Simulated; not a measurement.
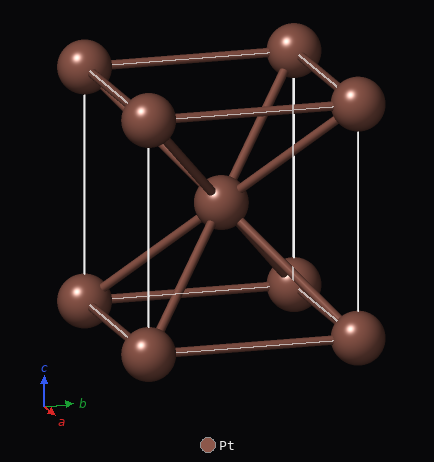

The image is a ball-and-stick drawing of a crystal, viewed from a general direction. The conventional unit cell is outlined; an atom on or near a face, edge or corner is repeated at each equivalent position.

Pt, space group I4/mmm (No. 139), a = 3.01 Å, b = 3.01 Å, c = 3.33 Å, α = 90.00°, β = 90.00°, γ = 90.00°.

Level of theory and settings: unnamed code, DFT PBEsol, scalar-relativistic, plane waves, PAW, plane waves up to 420 eV, k-points about 0.13 Å⁻¹ apart, Gaussian smearing of 0.15 eV, no spin polarisation.

Is the electronic structure metallic or gapped?

Answer. No gap: in this calculation bands cross the Fermi level.

What is the computed pressure?

Answer. The computed pressure is 2.0 GPa (compressed: it would expand). The stress isn't hydrostatic: its largest component is 6.7 GPa in size.

Its origin is a structure listed in the Materials Project. The cell was then strained or its atoms displaced on purpose. A calculation with the program used it as input.

Cost: the PBEsol single point behind this took 18 s (wall time) on one thread of Intel Xeon at 2.5 GHz (Skylake/Cascade Lake), with a peak memory of 0.45 GiB. The host was shared with other jobs. The program was a development build.
